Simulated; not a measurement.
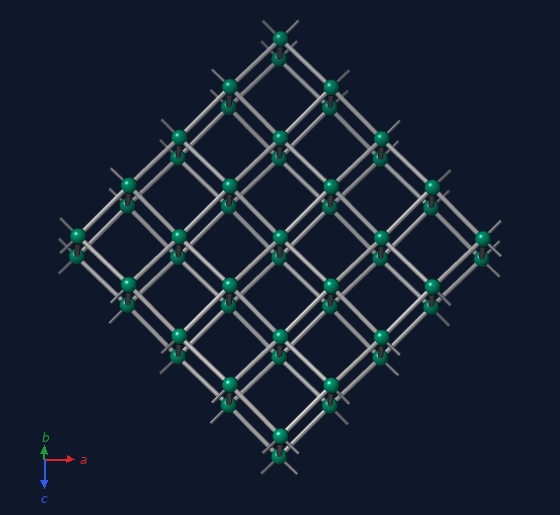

A cut-out of a periodic net derived from a crystal structure. Nodes are coloured by topological kind. One layer is drawn. Edges to nodes outside the piece are drawn as stubs.

### What net is this?

A uninodal 5-connected, two-periodic (layers) net.

### Give point symbol and coordination sequence.

4^8.6^2, sequence 5, 12, 20, 28, 36, 44.

Where the net comes from. System PbS (space group Cmcm, No. 63); source of the atomic positions: the input geometry of an electronic-structure calculation (not necessarily at equilibrium). Bonds are taken as Pb–S below 3.3 Å; no other contact counts. Simplification: prune 0- and 1-connected atoms, fold 2-connected ones into links. Pb and S are 5-connected nodes.

The run behind this (4 atoms in its input) took 1.7 min (wall time) on one NVIDIA H100 GPU, with 4 threads of AMD EPYC 7R13 (Zen 3). The host was shared, and the program was a development build.
